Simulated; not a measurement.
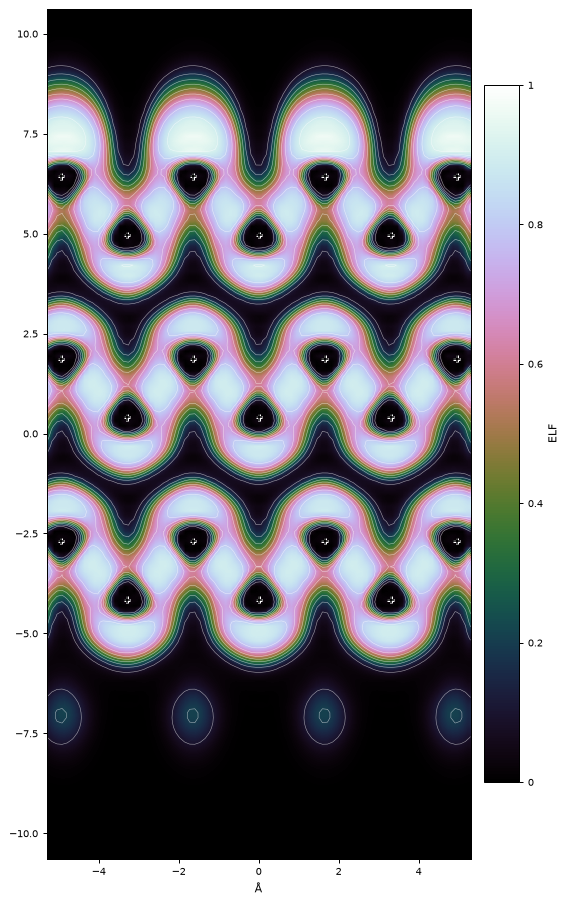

The ELF on a plane through atoms (crosses mark nuclei in the plane).

The calculation used an electronic-structure code, DFT r2SCAN, scalar-relativistic, plane waves, PAW.

Candidates:
A. P (slab), a = 3.30 Å, b = 5.75 Å, c = 27.86 Å, α = 90.00°, β = 90.00°, γ = 106.67°. Not relaxed (largest force component 1.4 eV/Å).
B. BaTiO$_{3}$, a = 3.96 Å, b = 5.72 Å, c = 5.75 Å, α = 90.00°, β = 90.00°, γ = 90.00°. Space group Amm2; computed without spin polarisation.

> Which system is this?

Candidate A: P on the (010) plane of the calculation cell, a cut from vacuum to vacuum, which holds P. P–P (2.21 Å): the ELF peaks at about 0.90 between the atoms.

Run times: of two timed runs behind this, the shorter needed 4 min of wall time and the longer 7.1 min, on one thread of Intel Xeon Platinum 8259CL (Skylake/Cascade Lake). Shared hosts; development build.
